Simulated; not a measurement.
System: NiGe, space group Pnma (No. 62).

The given structure:
```
CELL_PARAMETERS angstrom
5.31079 0.00000 0.00000
0.00000 3.44002 0.00000
0.00000 0.00000 5.73926
ATOMIC_POSITIONS crystal
Ni 0.99299 0.75000 0.18887
Ni 0.00701 0.25000 0.81113
Ni 0.50701 0.25000 0.68887
Ni 0.49299 0.75000 0.31113
Ge 0.81164 0.75000 0.58840
Ge 0.18836 0.25000 0.41160
Ge 0.68836 0.25000 0.08840
Ge 0.31164 0.75000 0.91160
```

Calculation: homogeneous strain of a crystal along one Voigt pattern with engineering shear, fractional coordinates fixed, by plane-wave density functional theory with PAW datasets, free energies less that of the undisturbed cell, pressure positive in compression; scalar-relativistic. Level: PBEsol, no spin polarisation.

- wave cutoff: 420 eV
- k mesh: 8×12×8
- occupations: Gaussian
- smearing width: 0.15 eV
- k shift: (0, 0, 0) (mesh steps)
- start: relaxed
- strain pattern: (0, 0, 1, 0, 0, 0) (xx yy zz yz xz xy with engineering shear)

Describe the result: the energy change, tensile stress summed over the strain pattern and pressure against strain. The strain takes the values −0.040, −0.030, −0.020, −0.010, 0.000, 0.010, 0.020, 0.030, 0.035, 0.040.

The energy rises on both sides of the starting structure, which is therefore the lowest of these points. The energy change is 17.10 meV/atom at strain −0.040 and 15.01 meV/atom at 0.040; the lowest computed point is at strain 0.000 (0.00 meV/atom). The tensile stress summed over the strain pattern rises from −11.0 GPa at strain −0.040 to 8.6 GPa at 0.040, and changes sign near 0.000. The pressure falls from 7.3 GPa at strain −0.040 to −5.6 GPa at 0.040, and changes sign near 0.000.

| strain | energy change (meV/atom) | tensile stress summed over the strain pattern (GPa) | pressure (GPa) |
| --- | --- | --- | --- |
| −0.040 | 17.10 | −11.0 | 7.3 |
| −0.030 | 9.34 | −8.0 | 5.3 |
| −0.020 | 4.00 | −5.1 | 3.4 |
| −0.010 | 0.93 | −2.4 | 1.6 |
| 0.000 | 0.00 | 0.1 | 0.0 |
| 0.010 | 1.08 | 2.5 | −1.5 |
| 0.020 | 4.02 | 4.7 | −3.0 |
| 0.030 | 8.71 | 6.7 | −4.3 |
| 0.035 | 11.66 | 7.7 | −4.9 |
| 0.040 | 15.01 | 8.6 | −5.6 |

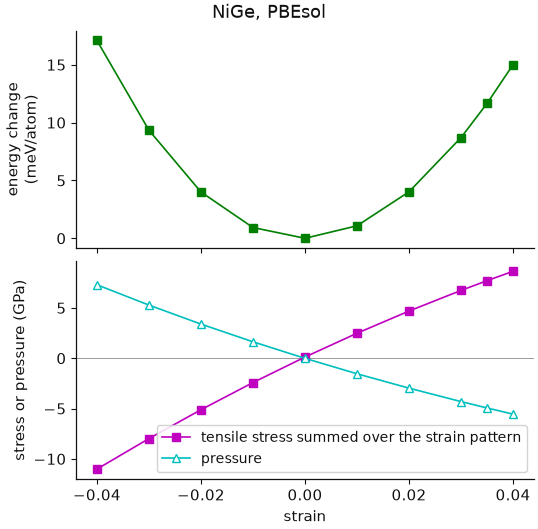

Limits of the calculation: no spin polarisation, a magnetic state may lie lower.

Timing: 10 of the runs behind this (PBEsol single point; inputs of 8 atoms) took 12 to 78 s of wall time each (median 13 s), on 2 threads of AMD EPYC 9R45 (Zen 5) or Intel Xeon Platinum 8259CL (Skylake/Cascade Lake). Launch command: `dft run input.yaml --threads 2 --pin off --max-ram 5120MiB --backend cpu --events-out ev --progress --plain --runs-dir out`. The hosts were shared, and the program was a development build.
